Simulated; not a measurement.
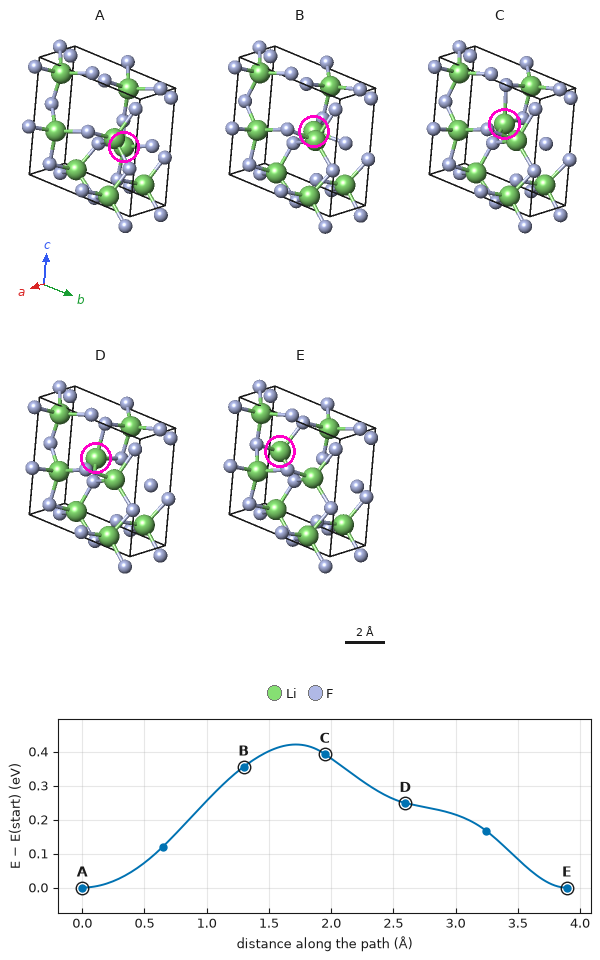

NEB run on a defect cell of composition Li$_{7}$F$_{8}$ (cell charge −1) with a Li vacancy (15 atoms in the cell). Images are numbered from 0 (start) to 6 (end). Frames A to E are images 0, 2, 3, 4, 6. The picture is a ball-and-stick view of the simulation cell (origin moved), seen slightly off an axis. The moving atom is ringed, with any periodic copies. Bonds to atoms that aren't drawn are left out.

Level of theory: DFT PBE, scalar-relativistic, plane waves, PAW. Set-up: plane-wave cutoff 420 eV; k-point mesh 4 × 4 × 4; Gaussian smearing 0.05 eV; 5 movable images; no climbing image; force threshold 0.05 eV/Å; iteration limit 60.

Q: Read off the barrier and say what moves.

A: It is a vacancy jump: a nearby atom moves into the empty site and leaves its own site empty. A Li atom travels furthest, 3.03 Å from end to end, roughly along [0 −3 1], on a path that bends up to 0.40 Å away from the straight line. At the highest image its nearest neighbour (F) is 1.79 Å away, against 1.83 Å at the start, and the surrounding atoms stand up to 0.49 Å off the mean of their end positions. The two ends have the same energy, and the highest point, image 3, lies 0.39 eV above the start. The band converged in 11 iterations. The largest component of the band force went from 12 to 0.034 eV/Å. No image climbed, so unless symmetry puts the highest image on the saddle point, the true maximum along this path can be higher.

Limits of the set-up: the periodic images lie only 5.8 Å apart, so the values are limited by the cell's size; the cell is charged, on a uniform background, and energies carry no finite-size correction.

Cost: 8.2 min on 4 threads of Arm Neoverse V1, with other jobs on the host, peak memory 1.6 GiB.
